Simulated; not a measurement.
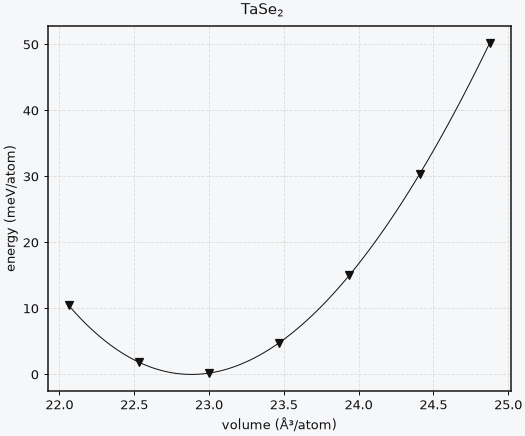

The picture above shows the energy against volume for TaSe₂, space group P-3m1 (No. 164).

Structure:
```yaml
crystal:
  lattice:
    - [3.50985, 0.00000, 0.00000]
    - [-1.75492, 3.03962, 0.00000]
    - [0.00000, 0.00000, 6.59960]
  atoms:
    - { symbol: Ta, position: [0.00000, 0.00000, 0.00000] }
    - { symbol: Se, position: [0.33333, 0.66667, 0.24661] }
    - { symbol: Se, position: [0.66667, 0.33333, 0.75339] }
```

Computed with an electronic-structure code: all-electron LAPW DFT, no spin polarisation; energies at scaled volumes of the given cell, shape and fractions fixed, counted from the fit's minimum, third-order Birch-Murnaghan fit. Level: PBEsol.

k mesh 9×9×4; occupations Fermi–Dirac; smearing width 0.05 eV; potentials all electron LAPW, scalar relativistic; program settings basis error eV/atom 0.002.

This calculation gives: equilibrium volume 22.88 Å³/atom and bulk modulus 107 GPa.

Now the level changes from PBEsol to LDA. Predict the effect.

The equilibrium volume falls from 22.88 to 22.35 Å³/atom (−2.3 %) and the bulk modulus rises from 107 to 112 GPa (+4.7 %).

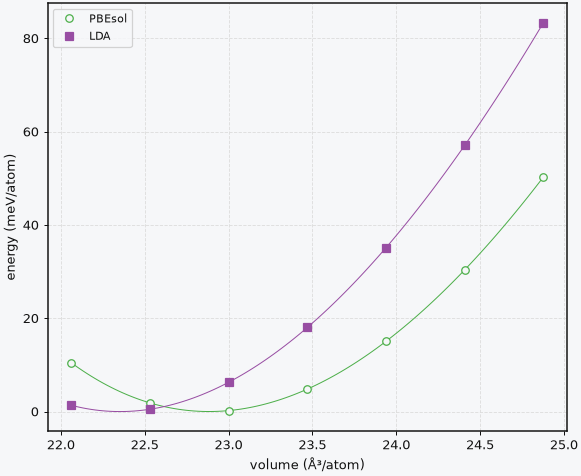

The two results together.

For both, limits of the calculation: the atomic fractions, and in a volume scan the shape, are frozen while scaling, which makes layered, chain and framework solids too stiff.

V0 and the bulk modulus come from third-order Birch–Murnaghan fits.

Wall time of the runs with 3 atoms in the input: LDA equation of state, 2.2 min on 2 threads of Arm Neoverse V2; PBEsol equation of state, 2.5 min on 2 threads of Arm Neoverse V1. This isn't a like-for-like benchmark. The hosts were shared, so the times are rough. The program was a development build.
